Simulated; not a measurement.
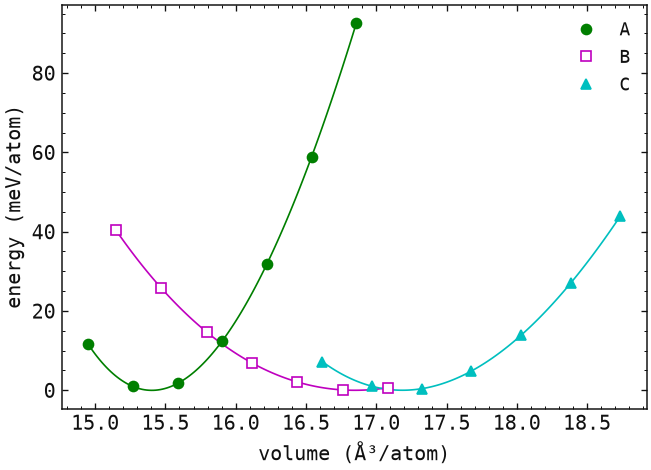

The figure shows the energy against volume, with one curve for each element, for Al, Pt and Ti (all in space group Im-3m (No. 229)). The labels are replaced by letters.

Computed with an electronic-structure code: plane-wave DFT, no spin polarisation; energies at scaled volumes of the given cell, shape and fractions fixed, counted from the fit's minimum, third-order Birch-Murnaghan fit. Level: HSE06.

- k mesh: 8×8×8
- occupations: Fermi–Dirac
- smearing width: 0.05 eV
- potentials: built-in PAW
- wave cutoff: 420 eV
- density cutoff: 1680 eV

> Which letter stands for which compound?

A: Pt; B: Al; C: Ti.

Caveats: coarse k mesh; spin-orbit coupling left out, heavy elements (Pt).

Time and hardware: 3 timed runs behind this (HSE06 equation of state) took 95 s to 3 min of wall time each, on 2 threads of AMD EPYC 7R13 (Zen 3). The hosts were shared with other jobs. The program was a development build.
